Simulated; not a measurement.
System: SbOF, space group Pnma, 12 atoms in the cell, a database entry, rescaled.

```yaml
crystal:
  lattice:
    - [8.93185, 0.00000, 0.00000]
    - [0.00000, 4.12619, 0.00000]
    - [0.00000, 0.00000, 5.51936]
  atoms:
    - { symbol: O, position: [0.05420, 0.75000, 0.09030] }
    - { symbol: O, position: [0.44580, 0.25000, 0.59030] }
    - { symbol: O, position: [0.55420, 0.75000, 0.40970] }
    - { symbol: O, position: [0.94580, 0.25000, 0.90970] }
    - { symbol: F, position: [0.26620, 0.25000, 0.04730] }
    - { symbol: F, position: [0.23380, 0.75000, 0.54730] }
    - { symbol: F, position: [0.76620, 0.25000, 0.45270] }
    - { symbol: F, position: [0.73380, 0.75000, 0.95270] }
    - { symbol: Sb, position: [0.07071, 0.25000, 0.21242] }
    - { symbol: Sb, position: [0.42929, 0.75000, 0.71242] }
    - { symbol: Sb, position: [0.57071, 0.25000, 0.28758] }
    - { symbol: Sb, position: [0.92929, 0.75000, 0.78758] }
```

Computed with an electronic-structure code: DFT with PBE, PAW plane waves, no spin polarisation, 3×6×5 k mesh.

What Bader charges does it give?

The Bader charges are Sb +1.98 e, F −0.75 e and O −1.23 e. Summed over the cell, Sb gives up most (7.9 e) and O takes most (4.9 e).

The atoms aren't at rest in this cell (largest force 0.5 eV/Å), so the relaxed material can differ.

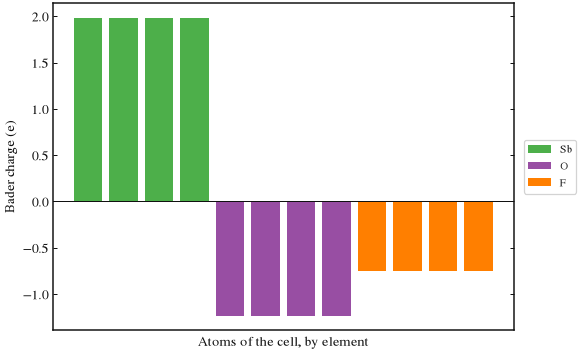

Bader charges of the atoms (positive: electrons lost).

Time and hardware: the run behind this (12 atoms in its input) took 7 min on one thread (processor not recorded). The program was a development build.
